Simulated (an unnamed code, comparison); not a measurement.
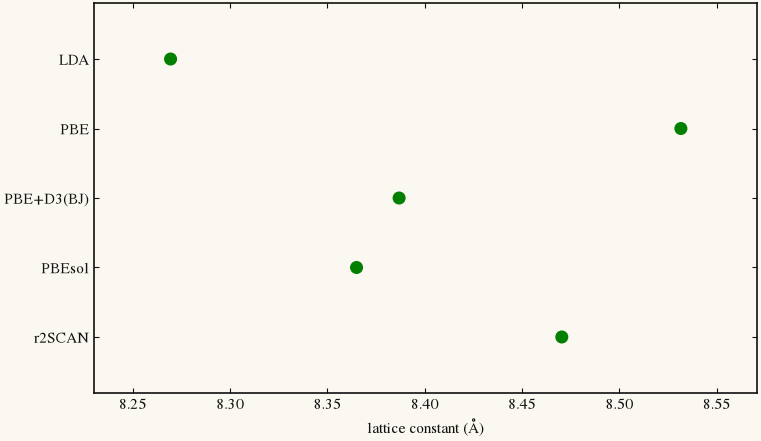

The plot gives the lattice constant c (C2/m, standard setting) of Pd₃Bi₂Se₂ (monoclinic parkerite-type), space group C2/m (No. 12) by several levels of theory; the measured value is left out.

Computed with the unnamed code: density functional and related methods for the ideal system with static nuclei, beside a published experiment.

measurement temperature 296 K.

The measurement: single-crystal XRD; self-flux grown single crystal.

Settings: LDA: 420 eV, k mesh 6×6×6, own relaxed cell; PBE: 420 eV, k mesh 6×6×6, own relaxed cell; PBE+D3(BJ): 420 eV, k mesh 6×6×6, own relaxed cell; PBEsol: 420 eV, k mesh 6×6×6, own relaxed cell; r2SCAN: 500 eV, k mesh 6×6×6, own relaxed cell.

### Where does the measured value lie?

The measured value is 8.4163 ± 0.0006 Å. Nearest: PBE+D3(BJ). From nearest to farthest: PBE+D3(BJ) 8.387 (−0.4 %); PBEsol 8.365 (−0.6 %); r2SCAN 8.470 (+0.6 %); PBE 8.532 (+1.4 %); LDA 8.269 (−1.7 %) (values in Å). The measurement lies within the span of the levels: LDA falls short and PBE overshoots, the usual pattern of over- and underbinding.

Keep in mind: about the measurement and the calculation: same axis of the same C2/m cell; measured at 296 K, computed with static nuclei.

Notes kept with the whole set of runs made for this paper; some concern runs or levels that aren't shown here:
- Cells, moduli and phonons were computed without spin-orbit coupling.

Wall times with 14 atoms in the input, where recorded: PBE single point, 11 s; PBE cell relaxation, 3.8 min; LDA cell relaxation, 3.8 min; PBE+D3(BJ) cell relaxation, 3.9 min; PBEsol cell relaxation, 3.9 min; r2SCAN cell relaxation, 5.7 min. They ran on 8 threads of Arm Neoverse V1. This isn't a like-for-like benchmark. The hosts were shared with other jobs. The unnamed code was a development build.
